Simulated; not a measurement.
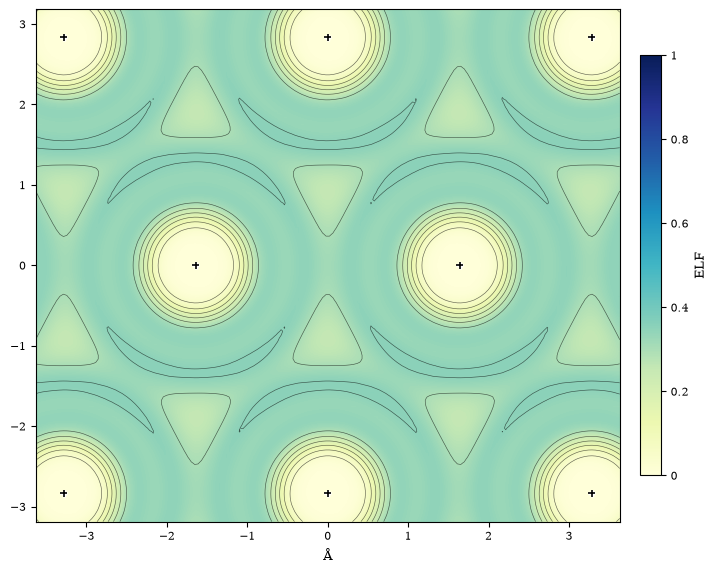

The electron localisation function on a plane through atoms (crosses mark nuclei in the plane).

Theory: DFT PBEsol, scalar-relativistic, plane waves, PAW.

Candidates:
A. Na₂Au, a = 6.90 Å, b = 6.90 Å, c = 5.44 Å, α = 90.00°, β = 90.00°, γ = 90.00°. Space group I4/mcm; changed on purpose from its base cell (volume × 0.88, shape and atoms relaxed); computed pressure about 4 GPa in this cell.
B. Sn, a = 3.28 Å, b = 3.37 Å, c = 4.56 Å, α = 90.00°, β = 90.00°, γ = 90.00°. Space group Immm; a structure from a database of computed crystals, not necessarily the ambient phase; changed on purpose from its base cell (strain -0.050 along x and y, -0.025 along z, atoms carried along); computed pressure about 3 GPa in this cell.
C. HfRh₃, a = 3.89 Å, b = 3.89 Å, c = 3.89 Å, α = 90.00°, β = 90.00°, γ = 90.00°. Space group Pm-3m; computed without spin polarisation.

Question: Which candidate gave the map?

Answer: Candidate B: Sn on the (011̄) plane of the conventional cell, which holds Sn. Sn–Sn (3.28 Å): the ELF is about 0.35 at the midpoint.

Wall-clock times: PBEsol single point (2 runs), 28 to 52 s each; PBEsol fixed-volume relaxation (6 atoms), 69 s. They ran on one thread of Arm Neoverse V1 or Arm Neoverse V2. This isn't a like-for-like benchmark. The hosts were shared, and the program was a development build.
